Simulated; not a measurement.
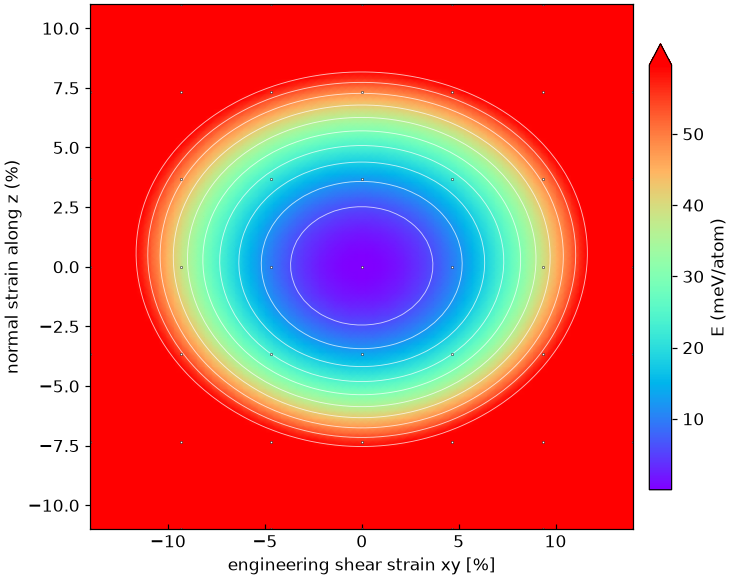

ZrS2 (P-3m1, No. 164; 3 atoms in the cell). The energy is mapped over two homogeneous strains (x along [1 0 0], y along [1 2 0], z along [0 0 1] of the conventional cell). First axis: engineering shear strain xy. Second axis: normal strain along z. Nothing is relaxed (fractional coordinates fixed). Grid: 7 × 7 points; 28 points were computed and 21 follow by symmetry. Points are written as (first, second). Energies: meV/atom, counted from the lowest grid point. The band gap closes in part of the range. Method: DFT LDA, scalar-relativistic, plane waves, PAW. Settings: cutoff 420 eV, k-mesh 12×12×6 in the order of the run's cell vectors, gaussian smearing 0.05 eV, no spin polarisation.

In the figure: a smooth colour map with a few white contour lines, dots at the grid points, one colour for all values above the top of the scale. Between grid points the surface is interpolated.

Where is the minimum, and how stiff is the crystal against these two strains (in GPa)?

The interpolated minimum is at 0.0 % and 0.0 %. Divided by the cell volume of 63.3 Å³, the second derivatives of the energy there are about 68 GPa along the first strain and 148 GPa along the second, with a cross term of about 0 GPa (clamped ions). Round the minimum the two coordinates are nearly uncoupled.

PAW datasets: the set soft_1.

The run behind this (3 atoms in its input) took 18 min (wall time) on one thread of Arm Neoverse N1. Command: `dft run input.yaml --threads 1 --pin off --max-ram 2048MiB --backend cpu --events-out ev --progress --plain --runs-dir out`. The host was shared with other jobs. The program was a development build.
